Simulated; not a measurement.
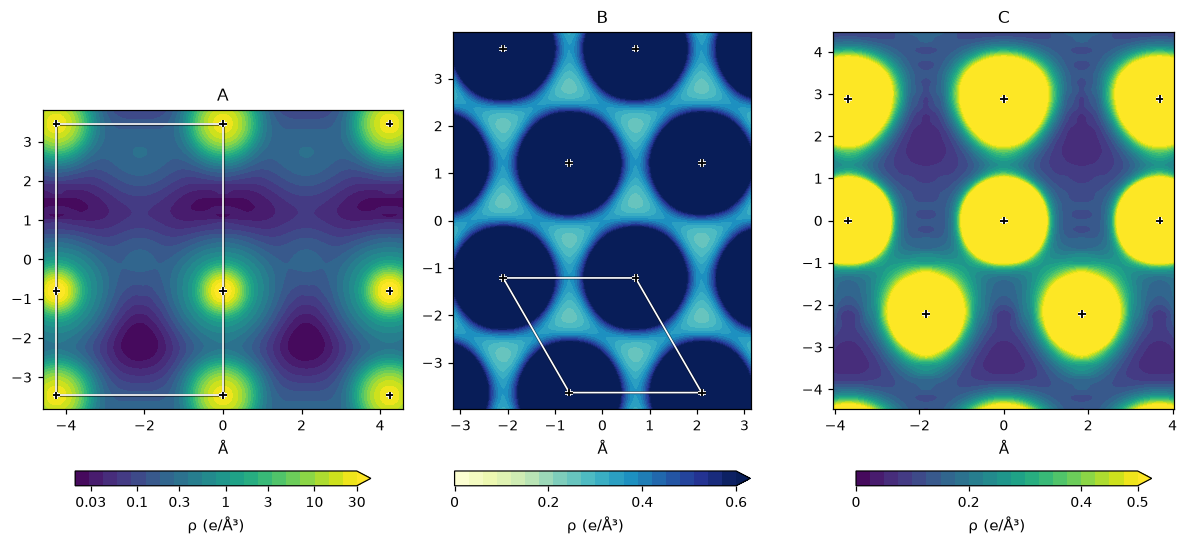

The valence electron density of 3 systems, each on a plane through atoms (crosses mark nuclei in the plane).

All numbers below come from an electronic-structure code, Kohn-Sham DFT of a periodic cell, PBE, built-in PAW.

System 1: ZrGeSe, the (100) plane of the conventional cell. Space group P4/nmm; not relaxed (largest force 0.5 eV/Å); computed pressure about 4 GPa in this cell.

System 2: Pt, the (001) plane of the conventional cell. Space group P6₃/mmc; a structure from a database of computed crystals, not necessarily the ambient phase; computed pressure about −9 GPa in this cell.

```
CELL_PARAMETERS angstrom
2.79699 0.00000 0.00000
-1.39850 2.42227 0.00000
0.00000 0.00000 4.85520
ATOMIC_POSITIONS crystal
Pt 0.33333 0.66667 0.25000
Pt 0.66667 0.33333 0.75000
```

System 3: CdSe, the (100) plane of the conventional cell. Space group P6₃mc; not relaxed (largest force 0.3 eV/Å); computed pressure about 6 GPa in this cell.

> Match each panel to its system.

Panel A is system 3, CdSe: the plane holds Cd and Se. Cd–Se (2.67 Å): the density is about 0.37 e/Å³ at the midpoint. Panel B is system 2, Pt: the plane holds Pt. Pt–Pt (2.80 Å): ρ is about 0.36 e/Å³ halfway. Panel C is system 1, ZrGeSe: the plane holds Zr, Se and Ge. Zr–Ge (2.88 Å): ρ at the midpoint is about 0.27 e/Å³.

Timing: 3 timed runs behind this (PBE single point; inputs of 2 to 6 atoms) took 2.1 to 7.6 s of wall time each, on 1 to 2 threads of Intel Xeon Platinum 8259CL (Skylake/Cascade Lake) or Intel Xeon at 2.3 GHz. Launch command of the longest: `dft run input.yaml --threads 2 --pin off --max-ram 5120MiB --backend cpu --events-out ev --progress --plain --runs-dir out`. The hosts were shared, so the times are rough. The program was a development build.
